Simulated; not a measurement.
System: SiO2.

The calculation's input:

```
crystal:
  lattice:
    - [0.0, 4.71625711, 7.3627753715]
    - [2.3595806657, 0.0, 7.3627753715]
    - [2.3595806657, 4.71625711, 0.0]
  atoms:
    - { symbol: Si, position: [0.93676892, 0.93676892, 0.56323108] }
    - { symbol: Si, position: [0.68676892, 0.68676892, 0.31323108] }
    - { symbol: Si, position: [0.31323108, 0.31323108, 0.68676892] }
    - { symbol: Si, position: [0.56323108, 0.56323108, 0.93676892] }
    - { symbol: O, position: [0.0634396, 0.4365604, 0.0634396] }
    - { symbol: O, position: [0.4365604, 0.0634396, 0.4365604] }
    - { symbol: O, position: [0.8134396, 0.1865604, 0.8134396] }
    - { symbol: O, position: [0.1865604, 0.8134396, 0.1865604] }
    - { symbol: O, position: [0.125, 0.625, 0.625] }
    - { symbol: O, position: [0.625, 0.625, 0.625] }
    - { symbol: O, position: [0.625, 0.625, 0.125] }
    - { symbol: O, position: [0.625, 0.125, 0.625] }
hamiltonian:
  xc: hse06
  pseudopotentials: { kind: paw }
kpoints:
  mp_grid: { grid: [4, 4, 4] }
scf:
  occupations: { method: fermi_dirac, width: 0.05 }
output:
  forces: true
  stress: true
  eigenvalues: true
  write_density: true
  write_potential: true
  elf: true
  volumetric_format: npy
```

Below, planes, directions and counts refer to the conventional cell (a = 4.72 Å, b = 9.43 Å, c = 14.73 Å, α = 90.00°, β = 90.00°, γ = 90.00°).

Space group Fddd; a cell that goes back to a database of computed crystals (as listed there, or changed since), not necessarily the ambient phase.

Level of theory: Kohn-Sham DFT of a periodic cell, HSE06, built-in PAW.

What will maps of the valence pseudo-density and electron localisation function show?

Si–O (1.62 Å): the density is about 1.3 e/Å³ at the midpoint; the ELF peaks at about 0.85 between the atoms, as expected for a polar covalent bond.

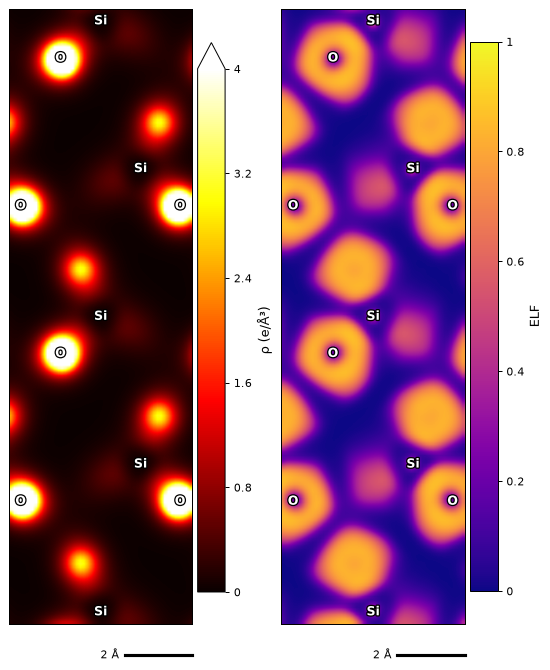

Computed valence pseudo-density and electron localisation function on the (011) plane of the conventional cell, in this order. Atoms just off the plane (O, 0.5 Å away) can leave unmarked features too.

In a PAW calculation such maps are meaningful between the atoms, not at the nuclei.

The HSE06 single point behind this (12 atoms in its input) took 28 s of wall time on one NVIDIA H100 GPU, with 2 threads of AMD EPYC 7R13 (Zen 3). The host was shared with other jobs. The program was a development build.
